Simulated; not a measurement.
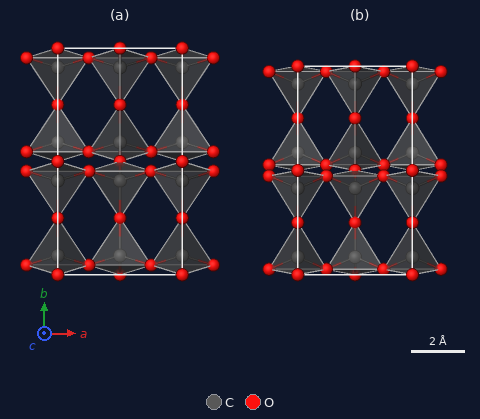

The structure of crystalline CO₂ (a generated structure, set up in Imma) (coarse preliminary run) before (left) and after (right) a relaxation, at one scale.

Style: polyhedral. Shown: the conventional cell (2 times the calculation's cell), along the c axis. Lengths and directions refer to the drawn axes.

Case: Si → C on all its sites, cell and atoms relaxed.

The calculation used an electronic-structure code, DFT r2SCAN, scalar-relativistic, plane waves, PAW. Set-up: plane-wave cutoff 500 eV; k-point mesh 6 × 6 × 6; occupations gaussian; smearing width 0.1 eV; no spin polarisation; cell and atoms relaxed; force threshold 0.05 eV/Å; at most 60 steps.

**Summarise the run.**

The largest moves relative to the cell, 0.13 Å, are those of O atoms. By element the largest moves are O 0.13 Å, C 0.01 Å. The volume changes by −21.6 %, with a 4.780 → 4.401 Å (−7.9 %), b 8.700 → 8.011 Å (−7.9 %), c 8.093 → 7.480 Å (−7.6 %). Among the contacts that change: C–O 1.456 → 1.353 Å, C–O 1.468 → 1.384 Å. Bond angles that change, for instance: C–O–C 157.2° → 145.8°, C–O–C 151.3° → 140.5°, O–C–O 110.3° → 118.1°. The space group stays Imma (No. 74). After 5 accepted moves (6 points after the start) the energy has fallen by 370 meV per atom. The largest force component goes from 2.5 to 0.0053 eV/Å. The pressure goes from −27.60 to 0.09 GPa. At 1 point the geometry stayed and the basis and grid were re-selected for the new cell (energy shift of 2.7 meV per atom at most each time).

Timing: the r2SCAN cell relaxation behind this (12 atoms in its input) took 1.9 min of wall time on 2 threads of virtual AMD Turin (Zen 5), with a peak memory of 1.1 GiB. Launch command: `dft run input.yaml --threads 2 --pin off --max-ram 5120MiB --backend cpu --events-out ev --progress --plain --runs-dir out`. The host was shared, so the time is rough. The program was a development build.
